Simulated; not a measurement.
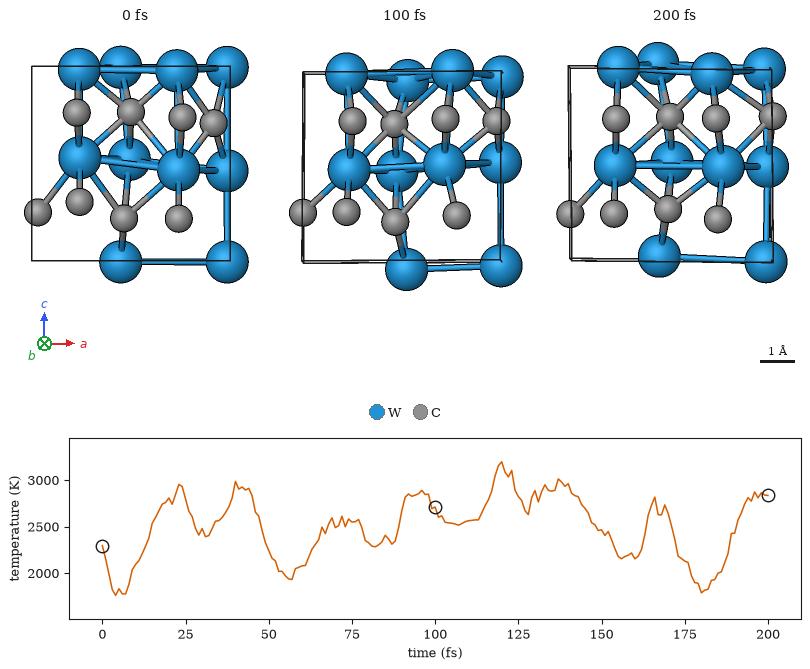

A Born-Oppenheimer molecular dynamics run of a 16-atom cell of WC, 200 fs long. It starts from the last geometry of an earlier run, with fresh velocities. Frames and the history of the run. The picture is a ball-and-stick view of the simulation cell, seen along the b axis. Bonds to atoms that aren't drawn are left out.

All numbers below come from DFT PBE, scalar-relativistic, plane waves, PAW. Settings: plane-wave cutoff 420 eV; k-point mesh 2 × 2 × 2; Fermi-Dirac smearing 0.002 eV; volume 1.1 times that of the reference cell; Langevin thermostat and barostat (NPT); set temperature 2450 K; time step 1 fs; friction 0.005 per fs; target pressure 10 GPa.

### Describe the run.

In the second half of the run the atoms are, in the root-mean-square, this far from where they began (common drift taken out): C 0.31 Å, W 0.22 Å. That is small against the typical shortest distance between atoms in the first frame, about 2.1 Å: the atoms vibrate about their sites and the arrangement holds. The mean temperature in the second half is 2560 K (standard deviation 337 K). The potential energy in the second half lies on average 52.8 meV per atom below the first frame. The mean pressure there is 11.9 GPa. The volume ends −1.7 % from the start. The smearing is very narrow for so coarse a k-point mesh, which makes the forces of a metal noisy.

Limits of the set-up: the k-point mesh may be coarse for a cell with partly filled bands.

The run took 16 min on 1 thread of Arm Neoverse V2 (shared host), peak memory 0.56 GiB.

PAW datasets: the set soft_1.
